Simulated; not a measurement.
# MoSe₂: a failed or faulty run and its cure

System: MoSe₂ (6 atoms in the cell).
Method of run A: DFT, PBE, dispersion d3bj, plane waves, PAW, no spin polarisation.

The structure derives from a Materials Project entry. Some settings of this run were made unusual or wrong on purpose. Text and figures count atoms from 1; the logs count them from 0 in places.

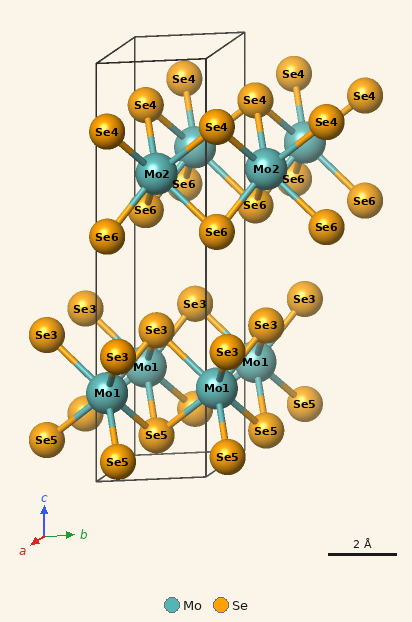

Figure 1. The structure (ball-and-stick view of the cell of the calculation, repeated 2 × 2 × 1, seen slightly off an axis; bonded neighbours outside the cell are drawn too; atoms are numbered from 1 in the order of the input). Near neighbours in the crystal (not all of them lie inside the picture): Mo has 6 Se at 2.48 Å; Se has 3 Mo at 2.48 Å.

### The input, run A
```yaml
crystal:
  lattice:
    - [3.2770014, 0.0, 0.0]
    - [-1.6385007, 2.8379664606, 0.0]
    - [0.0, 0.0, 12.733901963]
  atoms:
    - { symbol: Mo, position: [0.6666666667, 0.3333333333, 0.2500376398] }
    - { symbol: Mo, position: [0.3333333333, 0.6666666667, 0.7499623602] }
    - { symbol: Se, position: [0.3333333333, 0.6666666667, 0.375614056] }
    - { symbol: Se, position: [0.6666666667, 0.3333333333, 0.8755415624] }
    - { symbol: Se, position: [0.3333333333, 0.6666666667, 0.1244584376] }
    - { symbol: Se, position: [0.6666666667, 0.3333333333, 0.624385944] }
basis:
  ecutwfc: 420
  ecutrho_ratio: 1
kpoints:
  mp_grid: { grid: [12, 12, 2] }
hamiltonian:
  xc: pbe
  dispersion: d3bj
scf:
  occupations: { method: gaussian, width: 0.05 }
  max_iter: 80
output:
  forces: true
  eigenvalues: true
  stress: true
```

Launched with:
```bash
dft run input.yaml --threads 2 --pin off --max-ram 5120MiB --backend cpu --events-out ev --progress --plain --runs-dir out
```

Hardware: 2 threads of Intel Xeon @ 2.70GHz, 189 GiB of memory available, shared host.

### Output, shortened to warnings, some set-up lines, iterations and results (run A)
```
Warning: basis.ecutrho_ratio = 1 (ecutrho = 420 eV) is below the records' recommended 1680 eV
Basis set: ecut = 420 eV, 2347 PW (Γ), exchange–correlation on 32×32×128 points (8 copies of the dense FFT grid, shifted against one another)
Symmetry: 12 space group operations
k-points: 38 of 288
Initial density: superposition of atomic densities (neutral atoms: chi_scale 0, normalization atom), corrected by the library's trained network
[...]
SCF iter   1: F=—  HF=-31798.313787 eV  |F-HF|=—  |Δ(HF+E_count)|=         —  Δρ=5.32e-3  dr2=9.08e-3  ethr=1.77e-3  ⟨swp⟩=6.3  Hψ=7557  notcnv=0
SCF iter   2: F=—  HF=-31798.325322 eV  |F-HF|=—  |Δ(HF+E_count)|=   1.15e-2  Δρ=3.11e-3  dr2=2.71e-3  ethr=9.87e-6  ⟨swp⟩=2.0  Hψ=4253  notcnv=0  defer=28
SCF iter   3: F=—  HF=-31798.330916 eV  |F-HF|=—  |Δ(HF+E_count)|=   5.59e-3  Δρ=8.72e-4  dr2=1.65e-3  ethr=2.95e-6  ⟨swp⟩=2.0  Hψ=3900  notcnv=0  defer=11
SCF iter   4: F=—  HF=-31798.330825 eV  |F-HF|=—  |Δ(HF+E_count)|=   9.04e-5  Δρ=1.41e-4  dr2=3.24e-5  ethr=1.80e-6  ⟨swp⟩=2.2  Hψ=2686  notcnv=0  defer=11
SCF iter   5: F=—  HF=-31798.330308 eV  |F-HF|=—  |Δ(HF+E_count)|=   5.17e-4  Δρ=7.12e-5  dr2=6.59e-6  ethr=3.52e-8  ⟨swp⟩=2.1  Hψ=3803  notcnv=0  defer=11
SCF iter   6: F=—  HF=-31798.330317 eV  |F-HF|=—  |Δ(HF+E_count)|=   9.06e-6  Δρ=1.92e-5  dr2=5.37e-7  ethr=7.16e-9  ⟨swp⟩=2.0  Hψ=2734  notcnv=0  defer=11
SCF iter   7: F=-31798.330318 eV  HF=-31798.330318 eV  |F-HF|=7.23e-8  |Δ(HF+E_count)|=   9.87e-7  Δρ=5.92e-6  dr2=2.97e-8  ethr=1.09e-10  ⟨swp⟩=9.3  Hψ=9113  notcnv=0
SCF 1 converged in 7 iterations: F = -31798.330318 eV  dr2 = 2.97e-8
SCF converged after 7 iterations
Free energy (F): -31798.330318 eV
Harris-Foulkes:  -31798.330318 eV  (|F-HF|=7.23e-8)
Internal energy: -31798.330318 eV  (E = F + TS)
E sigma→0 (E₀):  -31798.330318 eV
Fermi energy:    13.438113 eV
--- Per-component energies (eV) ---
  E_band       = -1603.578712
  E_kinetic    = 1368.909305
  E_local      = -11963.180185  (includes V_loc(G=0)·N_el)
  E_nonlocal   = -2096.346627
  E_hartree    = 5681.793083
  E_xc         = -789.712388
  E_vxc        = -858.600648  (∫ρ·V_xc dr)
  E_paw        = -14047.839513  (= ΣΔE_a)
  E_vpaw       = 588.604334  (= ΣTr[D̂ρ^β])
  E_aug_tail   = -6.547395  (compensation charges beyond the density's cutoff)
  E_ewald      = -9942.531406
  E_disp       = -2.875192  (pairwise vdW)
  E_smearing   = -0.000000  (= −TS)
  E_closure    = 0.000000  (closes the sum)
  Σ components = -31798.330318   (vs F -31798.330318, Δ=0.00e0)
--- Forces (eV/Å), atoms counted from 1 ---
  atom   1  Mo     0.00000000     0.00000000     0.00198133
  atom   2  Mo    -0.00000000    -0.00000000    -0.00198133
  atom   3  Se     0.00000000     0.00000000     1.12508138
  atom   4  Se     0.00000000    -0.00000000     1.12752888
  atom   5  Se    -0.00000000     0.00000000    -1.12752888
  atom   6  Se    -0.00000000    -0.00000000    -1.12508138
  max |Σ_I F_I| component: 9.25e-18 eV/Å
--- Stress (GPa, compression-positive) ---
       21.297619      -0.000000       0.000000
        0.000000      21.297619      -0.000000
        0.000000      -0.000000      32.265359
  P = ⅓ Tr σ = 24.9535 GPa (249.535 kbar)
settings of this run that can trade accuracy for cost: basis.ecutrho_ratio < 4. Do not mix this run's numbers with those of runs without the same settings; the input reference describes each key
```

Question: What should be changed in this input?

Answer: The input was spoiled on purpose: a density cutoff below the usual four times the waves' (`basis.ecutrho_ratio`). The density grid cannot represent the products of the waves. The run converged all the same; its numbers are those of the faulty input and shouldn't be used. Warnings of the run: the cutoff is below the recommended one.

A run of the same system that converges differs from this input as follows (lines with − go, lines with + come):
```diff
-  ecutrho_ratio: 1
-  max_iter: 80
```

### Output, shortened to warnings, some set-up lines, iterations and results (run B)
```
Basis set: ecut = 420 eV, 2347 PW (Γ), exchange–correlation on 48×48×180 points (8 copies of the dense FFT grid, shifted against one another)
Symmetry: 12 space group operations
k-points: 38 of 288
Initial density: superposition of atomic densities (neutral atoms: chi_scale 0, normalization atom), corrected by the library's trained network
[...]
SCF iter   1: F=—  HF=-31794.954046 eV  |F-HF|=—  |Δ(HF+E_count)|=         —  Δρ=4.99e-3  dr2=8.83e-3  ethr=1.77e-3  ⟨swp⟩=6.3  Hψ=7541  notcnv=0
SCF iter   2: F=—  HF=-31794.962838 eV  |F-HF|=—  |Δ(HF+E_count)|=   8.79e-3  Δρ=2.87e-3  dr2=2.52e-3  ethr=9.60e-6  ⟨swp⟩=2.0  Hψ=3178  notcnv=0  defer=16
SCF iter   3: F=—  HF=-31794.966573 eV  |F-HF|=—  |Δ(HF+E_count)|=   3.74e-3  Δρ=1.01e-3  dr2=1.31e-3  ethr=2.74e-6  ⟨swp⟩=2.1  Hψ=2757  notcnv=0  defer=6
SCF iter   4: F=—  HF=-31794.966772 eV  |F-HF|=—  |Δ(HF+E_count)|=   1.99e-4  Δρ=1.05e-4  dr2=8.17e-6  ethr=1.42e-6  ⟨swp⟩=2.0  Hψ=2541  notcnv=0  defer=6
SCF iter   5: F=—  HF=-31794.966762 eV  |F-HF|=—  |Δ(HF+E_count)|=   1.07e-5  Δρ=3.17e-5  dr2=1.25e-6  ethr=8.88e-9  ⟨swp⟩=2.0  Hψ=3603  notcnv=0  defer=6
SCF iter   6: F=—  HF=-31794.966762 eV  |F-HF|=—  |Δ(HF+E_count)|=   8.96e-7  Δρ=8.15e-6  dr2=1.67e-7  ethr=1.36e-9  ⟨swp⟩=2.0  Hψ=3722  notcnv=0  defer=6
SCF iter   7: F=-31794.966762 eV  HF=-31794.966762 eV  |F-HF|=1.15e-8  |Δ(HF+E_count)|=   1.49e-8  Δρ=4.16e-6  dr2=5.61e-8  ethr=1.09e-10  ⟨swp⟩=8.2  Hψ=8155  notcnv=0
SCF 1 converged in 7 iterations: F = -31794.966762 eV  dr2 = 5.61e-8
SCF converged after 7 iterations
Free energy (F): -31794.966762 eV
Harris-Foulkes:  -31794.966762 eV  (|F-HF|=1.15e-8)
Internal energy: -31794.966762 eV  (E = F + TS)
E sigma→0 (E₀):  -31794.966762 eV
Fermi energy:    13.403084 eV
--- Per-component energies (eV) ---
  E_band       = -1598.922226
  E_kinetic    = 1368.363207
  E_local      = -11968.438376  (includes V_loc(G=0)·N_el)
  E_nonlocal   = -2095.727943
  E_hartree    = 5683.741667
  E_xc         = -789.354939
  E_vxc        = -858.256097  (∫ρ·V_xc dr)
  E_paw        = -14048.141493  (= ΣΔE_a)
  E_vpaw       = 587.671973  (= ΣTr[D̂ρ^β])
  E_aug_tail   = -0.002288  (compensation charges beyond the density's cutoff)
  E_ewald      = -9942.531406
  E_disp       = -2.875192  (pairwise vdW)
  E_smearing   = -0.000000  (= −TS)
  E_closure    = -0.000000  (closes the sum)
  Σ components = -31794.966762   (vs F -31794.966762, Δ=0.00e0)
--- Forces (eV/Å), atoms counted from 1 ---
  atom   1  Mo     0.00000000     0.00000000    -0.00061983
  atom   2  Mo    -0.00000000    -0.00000000     0.00061983
  atom   3  Se     0.00000000     0.00000000     1.42274673
  atom   4  Se     0.00000000    -0.00000000     1.42286012
  atom   5  Se    -0.00000000     0.00000000    -1.42286012
  atom   6  Se    -0.00000000    -0.00000000    -1.42274673
  max |Σ_I F_I| component: 4.44e-16 eV/Å
--- Stress (GPa, compression-positive) ---
        4.361996       0.000000      -0.000000
        0.000000       4.361996      -0.000000
       -0.000000      -0.000000      11.141501
  P = ⅓ Tr σ = 6.6218 GPa (66.218 kbar)
```

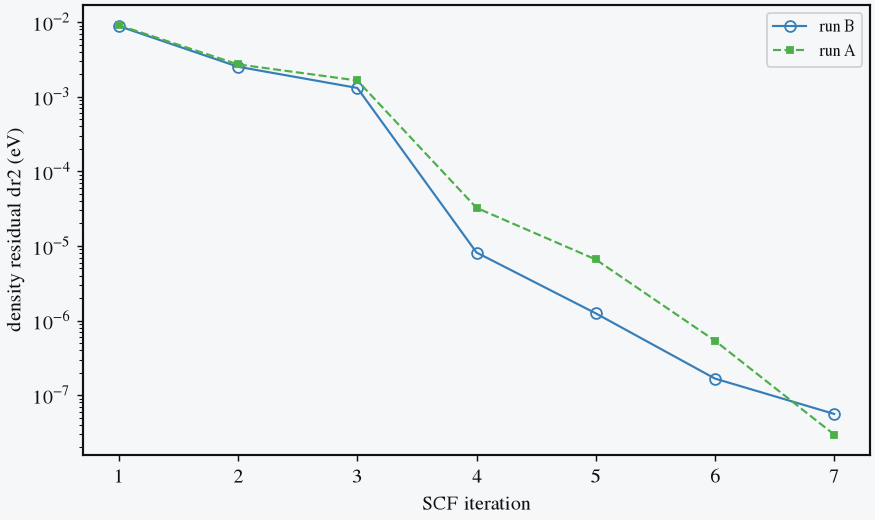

Figure 2. Convergence of the two runs: density residual dr2 against the SCF iteration. Run B takes 7 iterations in all, and run A takes 7.

### The two runs side by side

| quantity | run A | run B |
| --- | --- | --- |
| outcome | converged | converged |
| free energy per atom (eV) | −5299.7217 | −5299.1611 |
| gap on the mesh (eV) | 0.81 | 0.81 |
| pressure (GPa) | 24.95 | 6.62 |
| largest force (eV/Å) | 1.128 | 1.423 |
| SCF iterations | 7 | 7 |
| irreducible k-points | 38 | 38 |
| plane waves at Γ | 2347 | 2347 |
| wall time (shared host) | 9.1 s | 7.9 s |

The free energy of run B is 560.6 meV per atom higher, which comes mainly from the change of cutoff or grids; a solver setting shouldn't move a converged energy. The pressure goes from 24.95 to 6.62 GPa. The largest force goes from 1.128 to 1.423 eV/Å. The number of SCF iterations is the same.
